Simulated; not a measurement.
**Geometry relaxation, with input and output: PbSe**

PbSe (Fm-3m, 6 atoms in the cell), computed with DFT PBEsol, scalar-relativistic, plane waves, PAW, no spin polarisation.

The structure derives from a Materials Project entry. It belongs to a series of runs on one base structure; here: 3 of 3 Sn sites taken by Pb, cell and atoms relaxed. Figures and captions count atoms from 1; the log counts them from 0 in places.

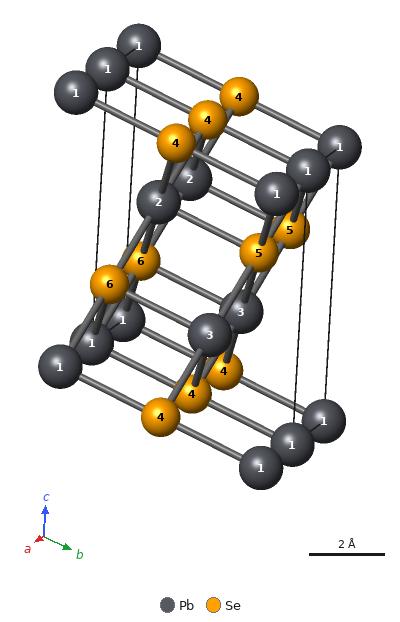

*The input geometry (ball-and-stick view of the cell of the calculation, repeated 2 × 1 × 1, seen slightly off an axis; atoms are numbered from 1 in the order of the input).*

**Input file**
```yaml
crystal:
  lattice:
    - [0.0, 3.0520903354, -3.0520903354]
    - [6.1041806709, 0.0, 0.0]
    - [-3.0520903354, -6.1041806709, -3.0520903354]
  atoms:
    - { symbol: Pb, position: [0.0, 0.0, 1.0] }
    - { symbol: Pb, position: [0.3333333333, 0.3333333333, 0.6666666667] }
    - { symbol: Pb, position: [0.6666666667, 0.6666666667, 0.3333333333] }
    - { symbol: Se, position: [0.0, 0.5, 0.0] }
    - { symbol: Se, position: [0.3333333333, 0.8333333333, 0.6666666667] }
    - { symbol: Se, position: [0.6666666667, 0.1666666667, 0.3333333333] }
basis:
  ecutwfc: 420
kpoints:
  mp_grid: { grid: [10, 10, 10] }
hamiltonian:
  xc: pbesol
scf:
  occupations: { method: gaussian, width: 0.01 }
output:
  forces: true
  stress: true
  eigenvalues: true
  write_density: true
  write_potential: true
  elf: true
  volumetric_format: npy
relax:
  adjacent_minimum: "off"
  f_tol: 0.015
  max_steps: 60
  cell: { stress_tol: 0.15 }
```

Machine: 1 thread of Intel Xeon (Granite Rapids), 192 GiB of memory available, shared host.

Command:
```bash
dft run input.yaml --threads 1 --pin off --max-ram 2560MiB --backend cpu --events-out ev --progress --plain --runs-dir out
```

**The program's output**
```
Engine: dft, x86_64-unknown-linux-gnu
Pseudopotentials: kind: paw
Pseudopotential: Pb, paw, valence charge 14, recommended cutoff 420 eV (normal), Pb.paw
Pseudopotential: Se, paw, valence charge 16, recommended cutoff 420 eV (normal), Se.paw
Functional definition: PBEsol
  exchange = pbesol_x
  correlation = pbesol_c
Crystal: 6 atoms, lattice volume = 170.586 Å³
Basis set: ecut = 420 eV, 3389 PW (Γ), exchange–correlation on 60×90×100 points (8 copies of the dense FFT grid, shifted against one another)
Bands: 54, of which v1, the nominal top of the filled ones, is band 45 counted from 1 (44 counted from 0)
Symmetry: 24 space group operations
Space group: Fm-3m (ITA 225), of the structure as read, at distance tolerance 5.5e-5 Å
k-points: 171 of 1000
Non-local potential: Pb, projectors of the file, l = 0: 2, l = 1: 2, l = 2: 2, l = 3: 2
Non-local potential: Se, projectors of the file, l = 0: 2, l = 1: 2, l = 2: 3, l = 3: 1
PAW form: soft (Blöchl's): semilocal exchange-correlation on the pseudo side does not see the compensation charge
PAW frozen core: Pb, regenerated for the run's functional, and the local potential with it (the file was generated under x = pbe(κ = 0.804, μ = 0.2195149727645171), c = pbe(β = 0.06672455060314922))
PAW frozen core: Se, regenerated for the run's functional, and the local potential with it (the file was generated under x = pbe(κ = 0.804, μ = 0.2195149727645171), c = pbe(β = 0.06672455060314922))
PAW one-centre angular grid: Pb, 590 points (default); XC on 64 Gauss nodes
PAW one-centre angular grid: Se, 590 points (default); XC on 64 Gauss nodes
Initial density: superposition of atomic densities (neutral atoms: chi_scale 0, normalization atom), corrected by the library's trained network
Initial wavefunctions: pseudopotential atomic-orbital guess
Functional: x = pbesol(κ = 0.804, μ = 0.12345679012345678), c = pbesol(β = 0.046)
SCF iter   1: F=—  HF=-51540.653604 eV  |F-HF|=—  |Δ(HF+E_count)|=         —  Δρ=2.41e-3  dr2=1.89e-2  ethr=1.77e-3  ⟨swp⟩=6.5  Hψ=35005  notcnv=0
preconditioner: auto → Resta (q_TF=auto, 2.452 Å⁻¹)  ε∞=3.3  [insulator: Δε(μ)=0.141 eV  Ē_g=14.437 eV  σ=0.010 eV  W_gap=1.00  n_scr=38 (ndim 8)  ℏωp=22.0 eV  f_vac=0.019  D(μ)=0.00/eV (n_scr^D=0)  ε∞_Penn≈3.3]
SCF iter   2: F=—  HF=-51540.644592 eV  |F-HF|=—  |Δ(HF+E_count)|=   9.01e-3  Δρ=1.00e-3  dr2=1.78e-3  ethr=2.10e-5  ⟨swp⟩=2.7  Hψ=15344  notcnv=0  defer=492
SCF iter   3: F=—  HF=-51540.644255 eV  |F-HF|=—  |Δ(HF+E_count)|=   3.37e-4  Δρ=3.50e-4  dr2=2.05e-4  ethr=1.98e-6  ⟨swp⟩=2.0  Hψ=14915  notcnv=0  defer=492
SCF iter   4: F=—  HF=-51540.644269 eV  |F-HF|=—  |Δ(HF+E_count)|=   1.44e-5  Δρ=1.24e-4  dr2=1.97e-5  ethr=2.27e-7  ⟨swp⟩=3.0  Hψ=16178  notcnv=0  defer=492
SCF iter   5: F=—  HF=-51540.644233 eV  |F-HF|=—  |Δ(HF+E_count)|=   3.64e-5  Δρ=1.99e-5  dr2=1.06e-6  ethr=2.19e-8  ⟨swp⟩=2.0  Hψ=16437  notcnv=0  defer=492
SCF iter   6: F=—  HF=-51540.644232 eV  |F-HF|=—  |Δ(HF+E_count)|=   9.00e-7  Δρ=9.73e-6  dr2=1.75e-7  ethr=1.11e-10  ⟨swp⟩=13.3  Hψ=85618  notcnv=0
SCF iter   7: F=-51540.644232 eV  HF=-51540.644232 eV  |F-HF|=1.45e-8  |Δ(HF+E_count)|=   1.54e-7  Δρ=1.86e-6  dr2=3.69e-9  ethr=1.11e-10  ⟨swp⟩=8.0  Hψ=63022  notcnv=0
SCF 1 converged in 7 iterations: F = -51540.644232 eV  dr2 = 3.69e-9
  greatest PAW one-centre occupation: 1.000 electrons in one spin orbital (limit 2), on the Se atom at site 5 (counted from 0), in its partial waves of l = 2
relax step   1: F+E_penalty+E_count = -51540.64423230 eV  Δ(F+E_penalty+E_count) = +0.000e0 eV  max|allowed force component| = 5.092e-27 eV/Å  Δτ_max = 0.0000 Å  P = -0.029 GPa  Ω = 170.586 Å³  (7 SCF iters, dr2 threshold 1.00e-7 eV, accepted)
Initial density: handed on by an earlier stage of this run
Initial wavefunctions: pseudopotential atomic-orbital guess (no wavefunctions were taken with the density)
iter 1 solved again at ethr=1.37e-7 eV; its pass at ethr=3.10e-3 eV (dr2=1.23e-4 eV) is discarded
SCF iter   1: F=—  HF=-51540.644265 eV  |F-HF|=—  |Δ(HF+E_count)|=         —  Δρ=1.83e-6  dr2=3.46e-9  ethr=1.37e-7  ⟨swp⟩=3.1  Hψ=63631  notcnv=0
eigensolver tolerance schedule: the retry pair's looser diagonalisation over-reported the residual by 35534.22 of it (diagonalisation noise at an unbounded share of the residual, at the tolerance the schedule requests for it); recorded, not acted on — ethr = c·dr2/N_el stays at c = 1.0e-1
preconditioner: auto → Resta (q_TF=auto, 2.452 Å⁻¹)  ε∞=3.3  [insulator: Δε(μ)=0.170 eV  Ē_g=14.446 eV  σ=0.010 eV  W_gap=1.00  n_scr=38 (ndim 8)  ℏωp=22.0 eV  f_vac=0.017  D(μ)=0.00/eV (n_scr^D=0)  ε∞_Penn≈3.3]
SCF iter   2: F=—  HF=-51540.644232 eV  |F-HF|=—  |Δ(HF+E_count)|=   3.30e-5  Δρ=1.22e-6  dr2=2.26e-9  ethr=3.84e-12  ⟨swp⟩=3.5  Hψ=23711  notcnv=0
SCF iter   3: F=—  HF=-51540.644232 eV  |F-HF|=—  |Δ(HF+E_count)|=   1.04e-9  Δρ=6.71e-7  dr2=6.97e-10  ethr=2.51e-12  ⟨swp⟩=2.0  Hψ=10475  notcnv=0
SCF iter   4: F=-51540.644232 eV  HF=-51540.644232 eV  |F-HF|=5.82e-11  |Δ(HF+E_count)|=  9.17e-10  Δρ=1.42e-7  dr2=4.19e-11  ethr=1.00e-12  ⟨swp⟩=6.6  Hψ=42716  notcnv=0
SCF 2 converged in 4 iterations: F = -51540.644232 eV  dr2 = 4.19e-11
relax step   2: F+E_penalty+E_count = -51540.64423231 eV  Δ(F+E_penalty+E_count) = -9.459e-9 eV  max|allowed force component| = 3.524e-27 eV/Å  Δτ_max = 0.0000 Å  P = -0.029 GPa  Ω = 170.586 Å³  stress off target by 3.05e-2 GPa  SCF on the basis re-selected at this cell (its energy is not comparable with the rows above)  (4 SCF iters)
```

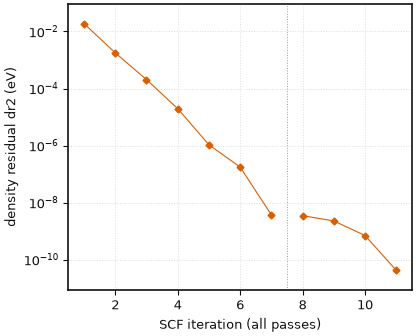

*Convergence of the self-consistent field: density residual dr2 against the SCF iteration. The dotted lines part the SCF passes of the relaxation: geometry steps, rejected trials and re-solves on a re-selected basis.*

The passes take 7 and 4 iterations.

```
basis re-selected at this cell: Δ(F+E_penalty+E_count) = -9.459e-9 eV, ΔP = +0.000 GPa vs the last step (what re-selecting the basis moved, of the pressure what is left beyond the Pulay correction that the steps carried, after the strain that the cell walked since its last selection, with what the two solves' SCF thresholds leave and, on support functions, any second-order correction that the steps lacked; it is no measure of the basis error at this ecutwfc). This SCF's stress stands 3.05e-2 GPa from its target on what of the cell is left free (relax.cell.stress_tol is 1.50e-1 GPa) and its largest allowed force component is 3.52e-27 eV/Å (relax.f_tol is 1.50e-2 eV/Å): within both
SCF converged after 4 iterations
Free energy (F): -51540.644232 eV
Harris-Foulkes:  -51540.644232 eV  (|F-HF|=5.82e-11)
Internal energy: -51540.644232 eV  (E = F + TS)
E sigma→0 (E₀):  -51540.644232 eV
Fermi energy:    9.101443 eV
--- Per-component energies (eV) ---
  E_band       = -1279.669171
  E_kinetic    = 1218.623388
  E_local      = -10553.550762  (includes V_loc(G=0)·N_el)
  E_nonlocal   = -722.186438
  E_hartree    = 4906.869558
  E_xc         = -968.939389
  E_vxc        = -694.447266  (∫ρ·V_xc dr)
  E_paw        = -36364.209734  (= ΣΔE_a)
  E_vpaw       = -341.845753  (= ΣTr[D̂ρ^β])
  E_aug_tail   = -0.001553  (compensation charges beyond the density's cutoff)
  E_ewald      = -9060.461003
  E_core_change = 3.211701  (= ΣΔE_core)
  E_smearing   = -0.000000  (= −TS)
  E_closure    = 0.000000  (closes the sum)
  Σ components = -51540.644232   (vs F -51540.644232, Δ=0.00e0)
--- Forces (eV/Å), atoms counted from 1 ---
  atom   1  Pb     0.00000000     0.00000000    -0.00000000
  atom   2  Pb     0.00000000    -0.00000000    -0.00000000
  atom   3  Pb     0.00000000     0.00000000    -0.00000000
  atom   4  Se     0.00000000     0.00000000     0.00000000
  atom   5  Se     0.00000000     0.00000000     0.00000000
  atom   6  Se    -0.00000000     0.00000000    -0.00000000
  max |Σ_I F_I| component: 3.10e-27 eV/Å
--- Stress (GPa, compression-positive) ---
       -0.026418       0.000000       0.000000
        0.000000      -0.030230      -0.000270
        0.000000      -0.000270      -0.030230
  P = ⅓ Tr σ = -0.0290 GPa (-0.290 kbar)
--- Band table (eV; the first three rows and the last of 171) ---
  k-point 0: bands = ["-38.3099", "-38.3098", "-38.3098", "-38.3098", "-38.3098", "-38.3098", "-38.3074", "-38.3074", "-38.3074", "-38.3074", "-38.3074", "-38.3073", "-38.3073", "-38.3073", "-38.3073", "-7.8492", "-7.8492", "-7.7723", "-7.7723", "-7.7687", "-7.7686", "-7.7686", "-7.7681", "-7.7680", "-7.7612", "-7.7612", "-7.7426", "-7.7426", "-7.7324", "-7.7324", "-4.6744", "-3.2737", "-3.2737", "0.6901", "0.6901", "2.6945", "4.6342", "4.6342", "6.5872", "6.5872", "7.0659", "7.0659", "7.0959", "7.0960", "7.0960", "11.6609", "11.6609", "12.2483", "12.2483", "13.7034", "13.7035", "13.7036", "14.0539", "14.0539"]
  k-point 1: bands = ["-38.3099", "-38.3098", "-38.3098", "-38.3098", "-38.3098", "-38.3098", "-38.3074", "-38.3074", "-38.3074", "-38.3074", "-38.3074", "-38.3074", "-38.3073", "-38.3073", "-38.3073", "-7.8663", "-7.8323", "-7.7782", "-7.7692", "-7.7689", "-7.7688", "-7.7686", "-7.7681", "-7.7670", "-7.7656", "-7.7538", "-7.7490", "-7.7368", "-7.7361", "-7.7286", "-4.6512", "-3.3815", "-3.2135", "0.6156", "0.8636", "2.6120", "4.3841", "4.9249", "6.2901", "6.6531", "6.9122", "7.0608", "7.1251", "7.1765", "7.5156", "11.0863", "11.7094", "12.2228", "12.8524", "13.3761", "13.4916", "13.6507", "13.7654", "14.3489"]
  k-point 2: bands = ["-38.3099", "-38.3098", "-38.3098", "-38.3098", "-38.3098", "-38.3098", "-38.3074", "-38.3074", "-38.3074", "-38.3074", "-38.3074", "-38.3074", "-38.3073", "-38.3073", "-38.3073", "-7.8820", "-7.8168", "-7.7824", "-7.7766", "-7.7714", "-7.7703", "-7.7686", "-7.7665", "-7.7631", "-7.7588", "-7.7548", "-7.7480", "-7.7415", "-7.7302", "-7.7255", "-4.5822", "-3.5370", "-3.1896", "0.6564", "1.0986", "2.3872", "4.1823", "5.2464", "6.0427", "6.2876", "6.9551", "7.2086", "7.2278", "7.3980", "7.9855", "10.5575", "11.2883", "12.6522", "12.6746", "12.9823", "13.4709", "13.5066", "13.5086", "14.3673"]
  k-point 170: bands = ["-38.3099", "-38.3099", "-38.3099", "-38.3098", "-38.3098", "-38.3098", "-38.3074", "-38.3074", "-38.3074", "-38.3074", "-38.3074", "-38.3073", "-38.3073", "-38.3073", "-38.3073", "-7.8663", "-7.8180", "-7.8052", "-7.7895", "-7.7848", "-7.7691", "-7.7631", "-7.7600", "-7.7557", "-7.7555", "-7.7436", "-7.7390", "-7.7334", "-7.7325", "-7.7216", "-3.5158", "-3.4431", "-3.1682", "0.2363", "0.3572", "0.9309", "4.7025", "4.7138", "6.0784", "6.5380", "6.6600", "7.1001", "8.2049", "8.2066", "8.3576", "9.8472", "10.1469", "10.8250", "11.1655", "11.8108", "11.8313", "12.5924", "13.8821", "13.8950"]
--- Relaxed structure (1 steps of the walk, 1 accepted, 1 SCFs on fresh bases) ---
  F+E_penalty+E_count = -51540.64423231 eV   max|allowed force component| = 3.524e-27 eV/Å   (the final SCF, on the basis selected at the relaxed cell)
  cell:  # Å, volume = 170.5860 Å³
    - [4.550139603895209e-23, 3.0520903353833333, -3.0520903354166666]
    - [6.1041806709, 1.6666723779959386e-11, 1.6666723779868383e-11]
    - [-3.052090335425, -6.104180670875, -3.052090335425]
  atoms:
    - { symbol: Pb, position: [0.0, 2.7755575615628914e-17, 0.9999999999999999] }
    - { symbol: Pb, position: [0.33333333333333337, 0.33333333333333326, 0.6666666666666665] }
    - { symbol: Pb, position: [0.6666666666666666, 0.6666666666666665, 0.3333333333333333] }
    - { symbol: Se, position: [0.0, 0.4999999999999999, 4.0389678347315804e-28] }
    - { symbol: Se, position: [0.33333333333333326, 0.8333333333333333, 0.6666666666666666] }
    - { symbol: Se, position: [0.6666666666666666, 0.16666666666666666, 0.33333333333333326] }
```

**Trajectory as extended XYZ (Å, eV, eV/Å), 2 frames, from step=1 to step=2**
```
6
Lattice="0.0000 3.0521 -3.0521 6.1042 0.0000 0.0000 -3.0521 -6.1042 -3.0521" Properties=species:S:1:pos:R:3:forces:R:3 step=1 energy=-51540.64423 pressure_GPa=-0.03
Pb   -3.0521   -6.1042   -3.0521    0.0000   0.0000   0.0000
Pb    0.0000   -3.0521   -3.0521    0.0000   0.0000   0.0000
Pb    3.0521    0.0000   -3.0521    0.0000   0.0000   0.0000
Se    3.0521    0.0000    0.0000    0.0000   0.0000   0.0000
Se    3.0521   -3.0521   -3.0521    0.0000   0.0000   0.0000
Se    0.0000    0.0000   -3.0521    0.0000   0.0000   0.0000
6
Lattice="0.0000 3.0521 -3.0521 6.1042 0.0000 0.0000 -3.0521 -6.1042 -3.0521" Properties=species:S:1:pos:R:3:forces:R:3 step=2 energy=-51540.64423 pressure_GPa=-0.03
Pb   -3.0521   -6.1042   -3.0521    0.0000   0.0000   0.0000
Pb    0.0000   -3.0521   -3.0521    0.0000   0.0000   0.0000
Pb    3.0521    0.0000   -3.0521    0.0000   0.0000   0.0000
Se    3.0521    0.0000    0.0000    0.0000   0.0000   0.0000
Se    3.0521   -3.0521   -3.0521    0.0000   0.0000   0.0000
Se    0.0000    0.0000   -3.0521    0.0000   0.0000   0.0000
```

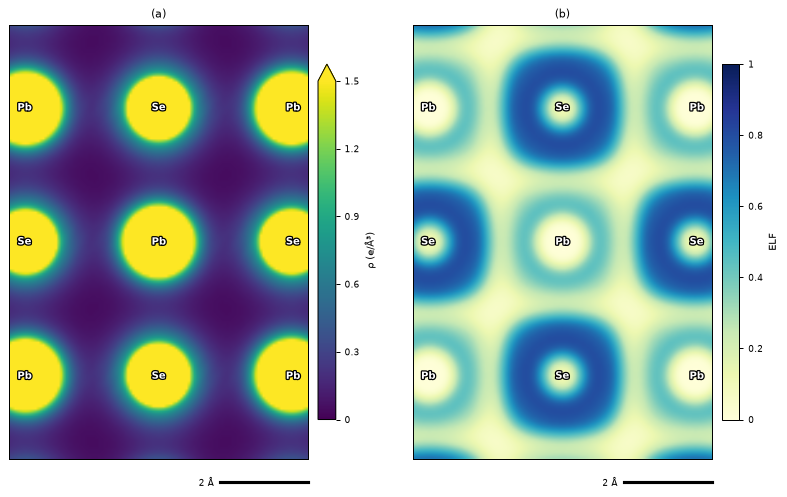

*(a) valence electron density; (b) electron localisation function on the (101) plane of the calculation cell.*

Atoms in the plane: Pb and Se. Pb–Se (3.05 Å): ρ at the midpoint is about 0.22 e/Å³; the ELF peaks at about 0.80 in the valence shell of Se, 0.8 Å from its nucleus, and drops to about 0.25 between the two atoms. Away from the nuclei the density in this plane falls to 0.05 e/Å³ at its lowest. The fields are those of the smooth PAW valence density.

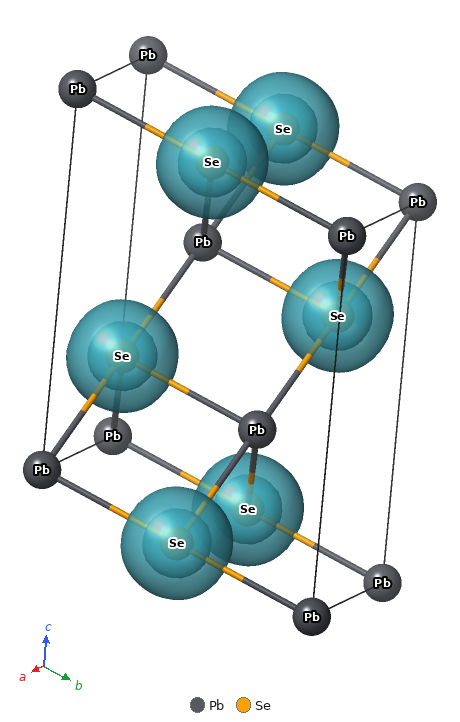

*Isosurface of the electron localisation function at 0.75 (cyan), seen slightly off an axis. Core shells and regions of very low density are left out. Sticks mark near contacts. The outline is the calculation cell.*

Along the contacts the grid gives the following. Pb–Se (3.05 Å): the ELF peaks at about 0.80 in the valence shell of Se, 0.8 Å from its nucleus, and drops to about 0.25 between the two atoms.

**Key numbers**

```csv
quantity,value
outcome,converged
space group (tolerance 0.01 Å),Fm-3m (225)
electrons treated,90
free energy,−51540.6442 eV
Fermi energy,9.101 eV
gap on the k-point mesh,0.17 eV
pressure,−0.03 GPa
final volume,170.59 Å³
largest force (length of the vector) at the end,under 0.001 eV/Å
final cell,"a = 4.316 Å, b = 6.104 Å, c = 7.476 Å, α = 114.09°, β = 106.78°, γ = 90.00°"
wall time,100 s
peak memory,1.2 GiB
```

**Notes**

Spin–orbit coupling is left out, which matters for Pb.
